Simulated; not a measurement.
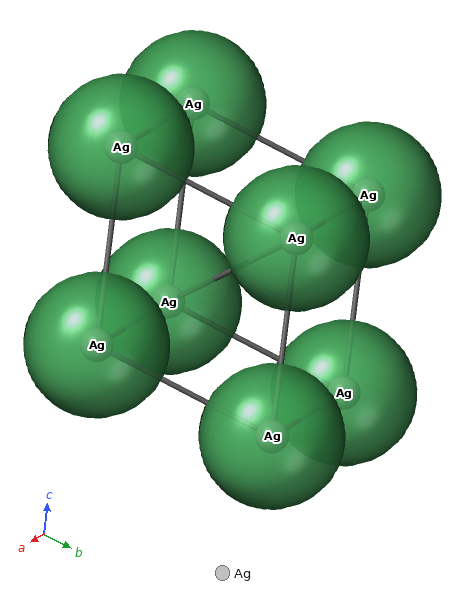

Figure 1: Ag. Isosurface of the valence electron density at 0.5 e/Å³ (green), seen slightly off an axis. Sticks mark near contacts.

Space group P-1; a cell that goes back to a database of computed crystals (as listed there, or changed since), not necessarily the ambient phase.

Theory: Kohn-Sham DFT of a periodic cell, PBE, built-in PAW.

Which contacts does the surface bridge?

Answer. At this value the density breaks into separate islands; it holds about 85 % of the electrons treated as valence (semicore included). It bridges none of the near contacts. It is pinched off along the shortest Ag–Ag (2.82 Å), Ag–Ag (2.86 Å) and Ag–Ag (2.91 Å) contacts. On the grid the lowest density along these lines, outside the cores, is 0.23 e/Å³ (Ag–Ag, 2.82 Å), 0.22 e/Å³ (Ag–Ag, 2.86 Å) and 0.2 e/Å³ (Ag–Ag, 2.91 Å).

Does the calculation make it a metal, or give it a gap?

Answer. It is metallic or semimetallic at this level of theory: no gap opens.

Time and hardware: a run of the PBE single point behind this needed 7.3 s (wall time) on one thread of Intel Xeon at 2.3 GHz, with a peak memory of 0.45 GiB. The host was shared with other jobs. The program was a development build.
